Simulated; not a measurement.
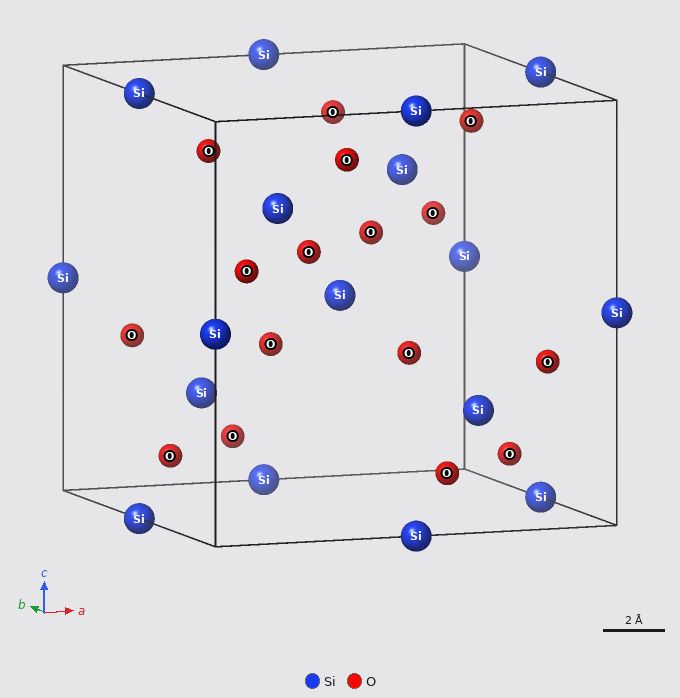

Figure 1. The structure as given in the input (ball-and-stick view of the cell 4 times as large as that of the calculation, set on its symmetry axes, seen slightly off an axis).

Geometry relaxation of SiO2

The run: geometry relaxation of SiO2 (Fd-3m, 6 atoms in the cell). Method and program: DFT, PBE, dispersion d3bj, plane waves, PAW.

The structure derives from an entry of the Crystallography Open Database. The run did not end well.

### Log
```
The last accepted step is kept in [file] (removed where the run ends without a failure and the disk answers)
Engine: dft, aarch64-unknown-linux-gnu
Pseudopotentials: kind: paw
Pseudopotential: Si, paw, valence charge 4, recommended cutoff 420 eV (normal), Si.paw
Pseudopotential: O, paw, valence charge 6, recommended cutoff 420 eV (normal), O.paw
Functional definition: PBE
  parameter kappa = 0.804
  parameter beta = 0.06672455060314922
  exchange = pbe_x(kappa = kappa, mu = beta*pi^2/3)
  correlation = pbe_c(beta = beta)
Crystal: 6 atoms, lattice volume = 700.621 Å³
Basis set: ecut = 420 eV, 13731 PW (Γ), exchange–correlation on 144×144×144 points (8 copies of the dense FFT grid, shifted against one another)
Bands: 22, of which v1, the nominal top of the filled ones, is band 16 counted from 1 (15 counted from 0)
Symmetry: 48 space group operations
Space group: Fd-3m (ITA 227), of the structure as read, at distance tolerance 8.9e-5 Å
k-points: 16 of 216
Non-local potential: Si, projectors of the file, l = 0: 2, l = 1: 2, l = 2: 2
Non-local potential: O, projectors of the file, l = 0: 2, l = 1: 2, l = 2: 1
PAW form: soft (Blöchl's): semilocal exchange-correlation on the pseudo side does not see the compensation charge
PAW one-centre angular grid: Si, 110 points (default); XC on 64 Gauss nodes
PAW one-centre angular grid: O, 110 points (default); XC on 64 Gauss nodes
Initial density: superposition of atomic densities (neutral atoms: chi_scale 0, normalization atom), corrected by the library's trained network
Initial wavefunctions: pseudopotential atomic-orbital guess
Functional: x = pbe(κ = 0.804, μ = 0.2195149727645171), c = pbe(β = 0.06672455060314922)
SCF iter   1: F=—  HF=-3514.531228 eV  |F-HF|=—  |Δ(HF+E_count)|=         —  Δρ=8.56e-3  dr2=2.52e-1  ethr=1.77e-3  ⟨swp⟩=9.0  Hψ=1864  notcnv=0
preconditioner: auto → LDOS  [metal: Δε(μ)=0.001 eV  Ē_g=2.337 eV  σ=0.020 eV  W_gap=0.02  n_scr=58 (ndim 8)  ℏωp=6.9 eV  f_vac=0.655  D(μ)=140.07/eV (n_scr^D=2636)  β→1.0]
SCF iter   2: F=—  HF=-3514.507003 eV  |F-HF|=—  |Δ(HF+E_count)|=   2.42e-2  Δρ=6.07e-3  dr2=1.53e-1  ethr=7.89e-4  ⟨swp⟩=3.0  Hψ=778  notcnv=0
SCF iter   3: F=—  HF=-3514.504171 eV  |F-HF|=—  |Δ(HF+E_count)|=   2.83e-3  Δρ=3.10e-3  dr2=4.61e-2  ethr=4.78e-4  ⟨swp⟩=2.0  Hψ=525  notcnv=0
SCF iter   4: F=—  HF=-3514.516691 eV  |F-HF|=—  |Δ(HF+E_count)|=   1.25e-2  Δρ=1.64e-3  dr2=2.72e-2  ethr=1.44e-4  ⟨swp⟩=2.0  Hψ=416  notcnv=0
SCF iter   5: F=—  HF=-3514.514779 eV  |F-HF|=—  |Δ(HF+E_count)|=   1.91e-3  Δρ=7.01e-4  dr2=1.46e-3  ethr=8.51e-5  ⟨swp⟩=2.0  Hψ=393  notcnv=0
SCF iter   6: F=—  HF=-3514.514873 eV  |F-HF|=—  |Δ(HF+E_count)|=   9.43e-5  Δρ=1.98e-4  dr2=8.69e-5  ethr=4.56e-6  ⟨swp⟩=2.4  Hψ=643  notcnv=0
SCF iter   7: F=—  HF=-3514.514854 eV  |F-HF|=—  |Δ(HF+E_count)|=   1.97e-5  Δρ=2.03e-5  dr2=4.08e-6  ethr=2.72e-7  ⟨swp⟩=2.0  Hψ=572  notcnv=0
SCF iter   8: F=—  HF=-3514.514857 eV  |F-HF|=—  |Δ(HF+E_count)|=   3.33e-6  Δρ=1.59e-5  dr2=9.88e-7  ethr=1.28e-8  ⟨swp⟩=2.0  Hψ=510  notcnv=0
SCF iter   9: F=-3514.514857 eV  HF=-3514.514857 eV  |F-HF|=3.16e-8  |Δ(HF+E_count)|=   2.50e-8  Δρ=4.54e-6  dr2=5.58e-8  ethr=3.13e-10  ⟨swp⟩=3.0  Hψ=1311  notcnv=0
SCF 1 converged in 9 iterations: F = -3514.514857 eV  dr2 = 5.58e-8
  greatest PAW one-centre occupation: 0.881 electrons in one spin orbital (limit 2), on the O atom at site 3 (counted from 0), in its partial waves of l = 0
relax step   1: F+E_penalty+E_count = -3514.51485710 eV  Δ(F+E_penalty+E_count) = +0.000e0 eV  max|allowed force component| = 5.011e-18 eV/Å  Δτ_max = 0.0000 Å  P = -2.609 GPa  Ω = 700.621 Å³  (9 SCF iters, dr2 threshold 1.00e-7 eV, accepted)
Crystal: 6 atoms, lattice volume = 603.069 Å³
Basis set: ecut = 420 eV, 11791 PW (Γ), exchange–correlation on 144×144×144 points (8 copies of the dense FFT grid, shifted against one another)
Initial density: handed on by an earlier stage of this run
Initial wavefunctions: those handed on with the density
iter 1 solved again at ethr=2.75e-4 eV; its pass at ethr=3.10e-3 eV (dr2=8.80e-2 eV) is discarded
SCF iter   1: F=—  HF=-3516.332136 eV  |F-HF|=—  |Δ(HF+E_count)|=         —  Δρ=5.82e-3  dr2=8.76e-2  ethr=2.75e-4  ⟨swp⟩=1.0  Hψ=2393  notcnv=0
preconditioner: auto → LDOS  [metal: Δε(μ)=0.001 eV  Ē_g=2.658 eV  σ=0.020 eV  W_gap=0.03  n_scr=58 (ndim 8)  ℏωp=7.4 eV  f_vac=0.627  D(μ)=129.35/eV (n_scr^D=2444)  β→1.0]
SCF iter   2: F=—  HF=-3516.322679 eV  |F-HF|=—  |Δ(HF+E_count)|=   9.46e-3  Δρ=6.18e-3  dr2=7.37e-2  ethr=2.74e-4  ⟨swp⟩=3.0  Hψ=692  notcnv=0
SCF iter   3: F=—  HF=-3516.317117 eV  |F-HF|=—  |Δ(HF+E_count)|=   5.56e-3  Δρ=9.20e-4  dr2=7.14e-3  ethr=2.30e-4  ⟨swp⟩=2.0  Hψ=401  notcnv=0
SCF iter   4: F=—  HF=-3516.321022 eV  |F-HF|=—  |Δ(HF+E_count)|=   3.91e-3  Δρ=5.41e-4  dr2=2.62e-3  ethr=2.23e-5  ⟨swp⟩=2.1  Hψ=427  notcnv=0
SCF iter   5: F=—  HF=-3516.321150 eV  |F-HF|=—  |Δ(HF+E_count)|=   1.28e-4  Δρ=1.82e-4  dr2=2.51e-4  ethr=8.18e-6  ⟨swp⟩=2.0  Hψ=384  notcnv=0
SCF iter   6: F=—  HF=-3516.321131 eV  |F-HF|=—  |Δ(HF+E_count)|=   1.89e-5  Δρ=2.60e-5  dr2=3.61e-6  ethr=7.85e-7  ⟨swp⟩=2.6  Hψ=551  notcnv=0
SCF iter   7: F=-3516.321134 eV  HF=-3516.321134 eV  |F-HF|=7.50e-8  |Δ(HF+E_count)|=   2.94e-6  Δρ=6.73e-6  dr2=3.77e-7  ethr=1.87e-9  ⟨swp⟩=6.1  Hψ=1576  notcnv=0
SCF 2 converged in 7 iterations: F = -3516.321134 eV  dr2 = 3.77e-7
  greatest PAW one-centre occupation: 0.880 electrons in one spin orbital (limit 2), on the O atom at site 3 (counted from 0), in its partial waves of l = 0
relax step   2: F+E_penalty+E_count = -3516.32113394 eV  Δ(F+E_penalty+E_count) = -1.806e0 eV  max|allowed force component| = 2.217e-17 eV/Å  Δτ_max = 0.0000 Å  P = -3.231 GPa  Ω = 603.069 Å³  energy of the carried Pulay correction = +4.688e-2 eV  (7 SCF iters, dr2 threshold 6.00e-7 eV, accepted)
Crystal: 6 atoms, lattice volume = 515.021 Å³
Basis set: ecut = 420 eV, 10081 PW (Γ), exchange–correlation on 144×144×144 points (8 copies of the dense FFT grid, shifted against one another)
iter 1 solved again at ethr=3.92e-4 eV; its pass at ethr=3.10e-3 eV (dr2=1.25e-1 eV) is discarded
SCF iter   1: F=—  HF=-3518.408355 eV  |F-HF|=—  |Δ(HF+E_count)|=         —  Δρ=8.06e-3  dr2=1.25e-1  ethr=3.92e-4  ⟨swp⟩=1.0  Hψ=2420  notcnv=0
preconditioner: auto → LDOS  [metal: Δε(μ)=0.000 eV  Ē_g=3.026 eV  σ=0.020 eV  W_gap=0.01  n_scr=58 (ndim 8)  ℏωp=8.0 eV  f_vac=0.600  D(μ)=84.57/eV (n_scr^D=1410)  β→1.0]
SCF iter   2: F=—  HF=-3518.389679 eV  |F-HF|=—  |Δ(HF+E_count)|=   1.87e-2  Δρ=6.13e-3  dr2=6.08e-2  ethr=3.90e-4  ⟨swp⟩=3.1  Hψ=698  notcnv=0
SCF iter   3: F=—  HF=-3518.383822 eV  |F-HF|=—  |Δ(HF+E_count)|=   5.86e-3  Δρ=1.12e-3  dr2=7.07e-3  ethr=1.90e-4  ⟨swp⟩=3.0  Hψ=613  notcnv=0
SCF iter   4: F=—  HF=-3518.385787 eV  |F-HF|=—  |Δ(HF+E_count)|=   1.97e-3  Δρ=5.15e-4  dr2=1.82e-3  ethr=2.21e-5  ⟨swp⟩=2.0  Hψ=419  notcnv=0
SCF iter   5: F=—  HF=-3518.385682 eV  |F-HF|=—  |Δ(HF+E_count)|=   1.05e-4  Δρ=1.00e-4  dr2=6.79e-5  ethr=5.67e-6  ⟨swp⟩=3.0  Hψ=512  notcnv=0
SCF iter   6: F=—  HF=-3518.385660 eV  |F-HF|=—  |Δ(HF+E_count)|=   2.18e-5  Δρ=4.35e-5  dr2=4.02e-6  ethr=2.12e-7  ⟨swp⟩=2.1  Hψ=522  notcnv=0
```

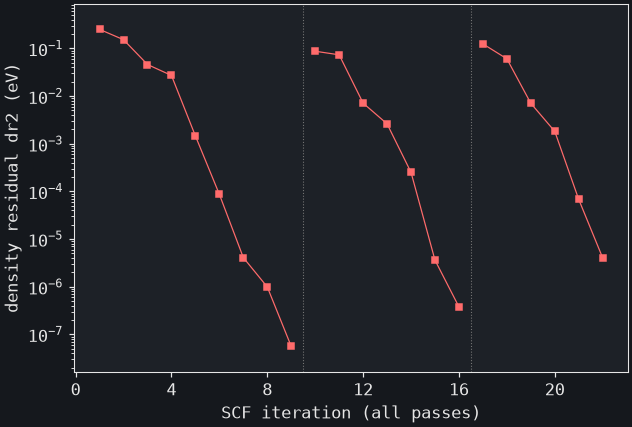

Figure 2. Convergence of the self-consistent field: density residual dr2 against the SCF iteration. Dotted lines part the SCF passes that the log prints in full.

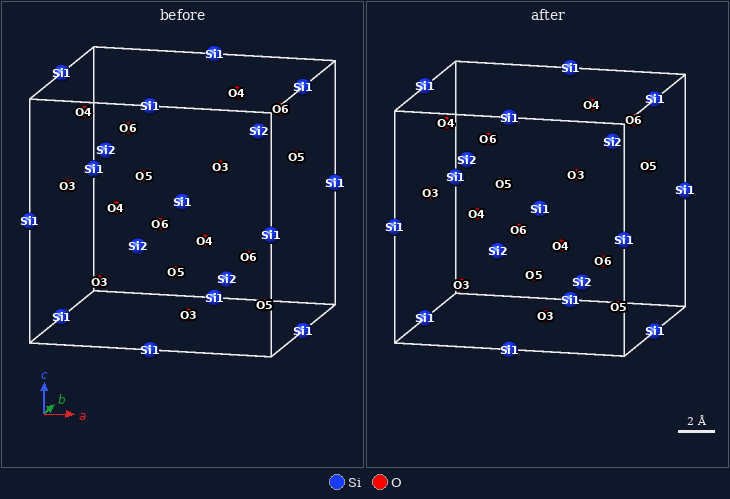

Figure 3. Before (left) and after (right) the relaxation, at one scale (ball-and-stick view of the cell 4 times as large as that of the calculation, set on its symmetry axes, seen slightly off an axis). The run was cut off at its time limit before it had confirmed the relaxation, so the last structure need not be the relaxed one. The energy falls by 301 meV per atom in 1 geometry step. All forces vanish by symmetry, so only the cell relaxes. Pressure: −2.61 GPa at the start and −3.23 GPa at the end. No atom moves by more than 0.005 Å relative to the cell. Cell: a = b = c 14.099 → 13.411 Å (−4.9 %). Volume −13.9 %. The space group stays Fd-3m (No. 227).

### Trajectory as extended XYZ (Å, eV, eV/Å), 2 frames, from step=1 to step=2
```
6
Lattice="0.0000 7.0494 7.0494 7.0494 0.0000 7.0494 7.0494 7.0494 0.0000" Properties=species:S:1:pos:R:3:forces:R:3 step=1 energy=-3514.51486 pressure_GPa=-2.61
Si    7.0494    7.0494    7.0494    0.0000   0.0000   0.0000
Si   10.5741   10.5741   10.5741    0.0000   0.0000   0.0000
O     8.8117    8.8117    8.8117    0.0000   0.0000   0.0000
O     8.8117    5.2870    5.2870    0.0000   0.0000   0.0000
O     5.2870    5.2870    8.8117    0.0000   0.0000   0.0000
O     5.2870    8.8117    5.2870    0.0000   0.0000   0.0000
6
Lattice="0.0000 6.7057 6.7057 6.7057 0.0000 6.7057 6.7057 6.7057 0.0000" Properties=species:S:1:pos:R:3:forces:R:3 step=2 energy=-3516.32113 pressure_GPa=-3.23
Si    6.7057    6.7057    6.7057    0.0000   0.0000   0.0000
Si   10.0586   10.0586   10.0586    0.0000   0.0000   0.0000
O     8.3822    8.3822    8.3822    0.0000   0.0000   0.0000
O     8.3822    5.0293    5.0293    0.0000   0.0000   0.0000
O     5.0293    5.0293    8.3822    0.0000   0.0000   0.0000
O     5.0293    8.3822    5.0293    0.0000   0.0000   0.0000
```

This output came from the following input.

### Input file
```yaml
crystal:
  lattice:
    - [0.0, 7.04938195, 7.04938195]
    - [7.04938195, 0.0, 7.04938195]
    - [7.04938195, 7.04938195, 0.0]
  atoms:
    - { symbol: Si, position: [0.5, 0.5, 0.5] }
    - { symbol: Si, position: [0.75, 0.75, 0.75] }
    - { symbol: O, position: [0.625, 0.625, 0.625] }
    - { symbol: O, position: [0.125, 0.625, 0.625] }
    - { symbol: O, position: [0.625, 0.625, 0.125] }
    - { symbol: O, position: [0.625, 0.125, 0.625] }
basis:
  ecutwfc: 420
kpoints:
  mp_grid: { grid: [6, 6, 6] }
hamiltonian:
  xc: pbe
  dispersion: d3bj
scf:
  occupations: { method: gaussian, width: 0.02 }
  max_iter: 80
output:
  forces: true
  eigenvalues: true
  stress: true
relax:
  adjacent_minimum: "off"
  f_tol: 0.005
  max_steps: 50
  cell: { stress_tol: 0.05 }
```

Launch command:
```bash
dft run input.yaml --threads 1 --pin off --max-ram 2560MiB --backend cpu --events-out ev --progress --plain --runs-dir out
```

### Outcome

```json
{"quantity": "outcome", "value": "stopped at the time limit"}
{"quantity": "space group (tolerance 0.01 Å)", "value": "Fd-3m (227)"}
{"quantity": "final cell", "value": "a = 9.483 Å, b = 9.483 Å, c = 9.483 Å, α = 60.00°, β = 60.00°, γ = 60.00°"}
{"quantity": "hardware", "value": "1 thread of Arm Neoverse V1, 24 GiB of memory available, shared host"}
{"quantity": "wall time", "value": "49 s"}
{"quantity": "peak memory", "value": "0.79 GiB"}
```

### What went wrong

A setting was made wrong on purpose: a lattice typed in bohr (`crystal.lattice`). Numbers in bohr are read as ångström, so the cell is 1.89 times too large and the atoms hardly bond. The run was cut off by its time limit, so the output is incomplete.
